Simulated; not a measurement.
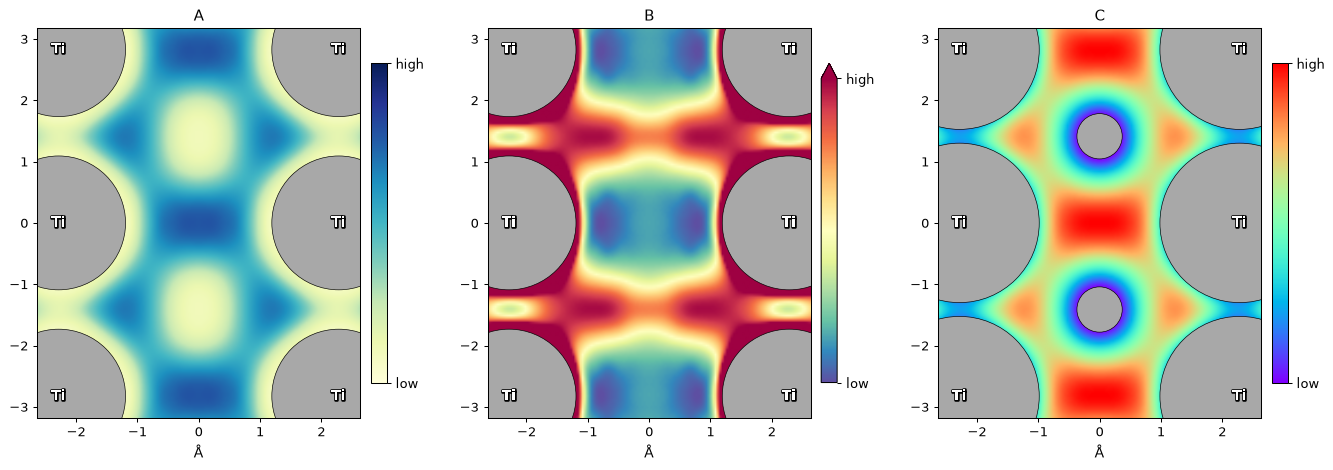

Ti: 3 fields on the (001) plane of the conventional cell, with unlabelled colour scales. Grey discs cover the atomic cores.

Space group Pmma; a cell that goes back to a database of computed crystals (as listed there, or changed since), not necessarily the ambient phase; not relaxed (largest force 1.6 eV/Å); computed without spin polarisation.

Computed with an electronic-structure code, DFT r2SCAN, scalar-relativistic, plane waves, PAW.

```
CELL_PARAMETERS angstrom
4.56802 0.00000 0.00000
0.00000 0.00000 2.82456
0.00000 -7.91205 0.00000
ATOMIC_POSITIONS crystal
Ti 0.25000 0.00000 0.22630
Ti 0.75000 0.00000 0.77370
Ti 0.75000 0.50000 0.40210
Ti 0.25000 0.50000 0.93124
Ti 0.25000 0.50000 0.59790
Ti 0.75000 0.50000 0.06876
```

> The panels show electron localisation function, electrostatic potential energy of an electron and valence pseudo-density in some order. Assign them.

Panel A: electron localisation function. Panel B: valence pseudo-density. Panel C: electrostatic potential energy of an electron (low next to the atoms, rising into the space between them). From the grid: Ti–Ti (2.82 Å): ρ is about 0.19 e/Å³ halfway; the ELF is about 0.15 at the midpoint (no shared electron pair shows on this line).

Time and hardware: the r2SCAN single point behind this (6 atoms in its input) took 59 s of wall time on 2 threads of virtual AMD Turin (Zen 5), with a peak memory of 1.2 GiB. Command: `dft run input.yaml --threads 2 --pin off --max-ram 5120MiB --backend cpu --events-out ev --progress --plain --runs-dir out`. The host was shared with other jobs. The program was a development build.
